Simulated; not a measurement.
Here is a crystal structure:

```
Zr O
1.0
     5.32314    0.00000    0.00000
     0.00000    5.09796    0.00000
     0.00000    0.00000    5.12808
Zr O
4 8
Cartesian
  5.1606 1.1939 3.8473
  0.1625 3.9040 1.2833
  2.4990 3.9040 3.8473
  2.8241 1.1939 1.2833
  3.3823 2.2162 4.5908
  1.9408 2.8817 2.0267
  0.7208 2.8817 4.5908
  4.6024 2.2162 2.0267
  4.1185 4.9205 5.1206
  1.2047 0.1775 2.5566
  1.4569 0.1775 5.1206
  3.8662 4.9205 2.5566
```

**What crystal do these data define?**

It has the composition ZrO₂. Its lattice is primitive orthorhombic, its space group Pca2_1 (No. 29). There are 12 atoms in the cell: 4 Zr, 8 O. About every Zr there are seven O at 2.04 to 2.30 Å. O takes two kinds of site: 4a with three Zr at 2.04 to 2.18 Å; 4a with four Zr in a distorted tetrahedral arrangement at 2.14 to 2.30 Å. Some metal-metal contacts may not be counted. The bonds build a three-dimensional framework.

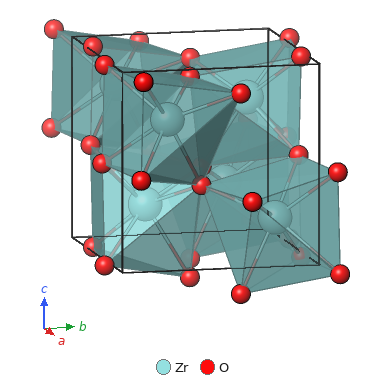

The crystal in a polyhedral representation, seen slightly off an axis. One conventional unit cell is outlined, and atoms on its boundary appear in each equivalent place. Some neighbours outside the box are added. Colours: zirconium light teal, oxygen red.

The cell started as a structure as deposited in the Crystallography Open Database. Earlier steps of the study may have refined or changed the cell and positions. A calculation with the program used it as input.

Cost: the run behind this (12 atoms in its input, 2 SCF iterations) took 32 s of wall time on one thread of Intel Xeon Platinum 8488C (Sapphire Rapids), with a peak memory of 0.58 GiB. Launch command: `dft run input.yaml --threads 1 --pin off --max-ram 2560MiB --backend cpu --events-out ev --progress --plain --runs-dir out`. The host was shared, and the program was a development build.
